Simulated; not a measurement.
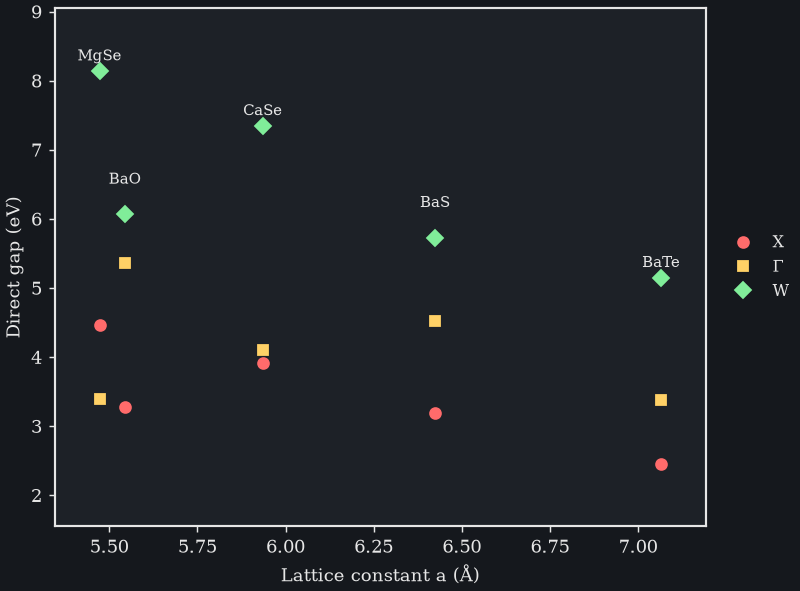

Direct gap at each named k point, for five rocksalt crystals against the lattice constant, each in a cell relaxed with r2SCAN. All by the program with HSE06, with spin-orbit coupling, no moments; potentials: built-in PAW set.

**Does the value at Γ follow the lattice constant?**

No: there is no clear trend (correlation −0.37). More than one element changes from compound to compound, so size isn't the only cause. The lowest value is 3.37 eV (BaTe) and the highest 5.36 eV (BaO).

```csv
compound,a (Å),k mesh,X (eV),Γ (eV),W (eV),smallest gap found (eV)
MgSe,5.473,4×4×4,4.46,3.39,8.14,2.50
BaO,5.544,4×4×4,3.28,5.36,6.06,3.28
CaSe,5.935,4×4×4,3.91,4.10,7.34,2.85
BaS,6.424,4×4×4,3.19,4.53,5.73,3.09
BaTe,7.065,4×4×4,2.46,3.37,5.15,2.05
```

The PAW data sets were made with another functional. MgSe, BaO, CaSe and BaS: the k mesh is coarse, so the values aren't converged, least of all with exact exchange. BaTe: the k mesh is thin for exact exchange. In MgSe, CaSe, BaS and BaTe the smallest gap is indirect or lies off these points.

Cost: 5 timed runs behind this (inputs of 2 atoms) took 72 s to 7.4 min of wall time each (median 2.4 min), on 2 threads of various AMD EPYC and Arm Neoverse processors (where recorded). Some hosts were shared, and the program was a development build.
